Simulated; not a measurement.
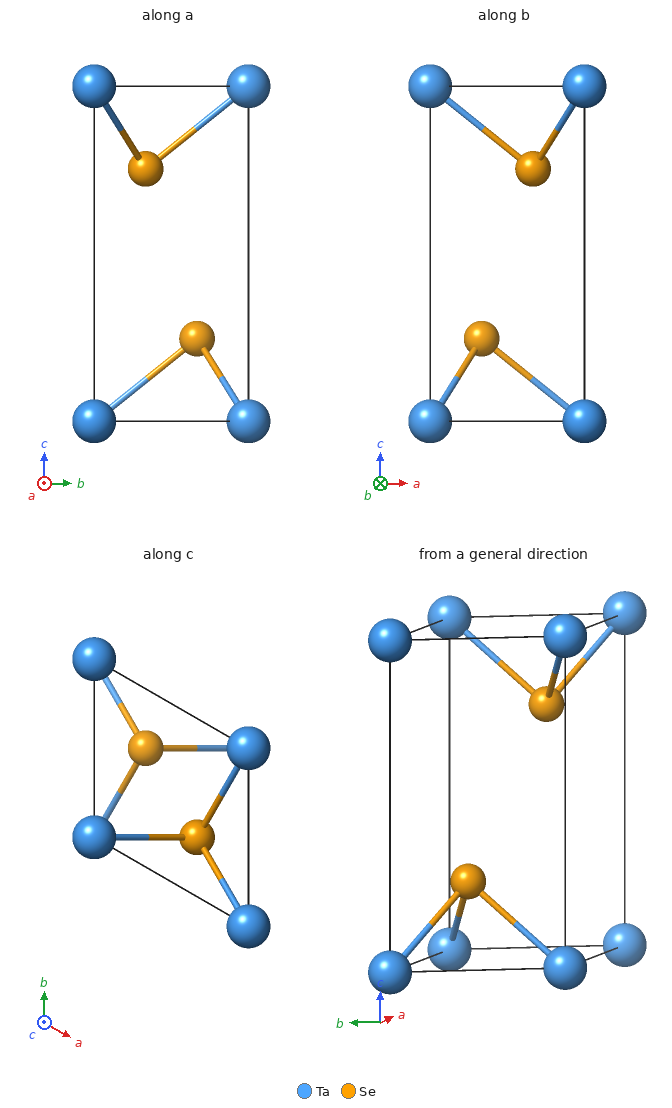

This ball-and-stick model is shown along the a axis, along the b axis, along the c axis and from a general direction. The conventional unit cell is drawn as a box.

Edges and angles: a = 3.510 Å, b = 3.510 Å, c = 6.600 Å, α = 90.00°, β = 90.00°, γ = 120.00°.

Question: Determine the stoichiometry.

Answer: TaSe₂. The cell holds 1 Ta, 2 Se, counting shared atoms by their share.

Question: Name the structure type.

Answer: Cadmium iodide (CdI₂, 1T) type.

Question: What is the topology of the bonding, in broad terms?

Answer: The bonds build TaSe2 layers parallel to (001).

The cell started as a structure listed in the Materials Project. Earlier steps of the study, as a rule a relaxation of our own, may have changed the cell and positions, so they can lie some per cent off the listed ones. It was the input of a calculation with the program.

Timing: the PBE+D3(BJ) single point behind this (3 atoms in its input) needed 3.6 s of wall time on 2 threads of Intel Xeon Platinum 8488C (Sapphire Rapids), with a peak memory of 0.45 GiB. The host was shared, and the program was a development build.
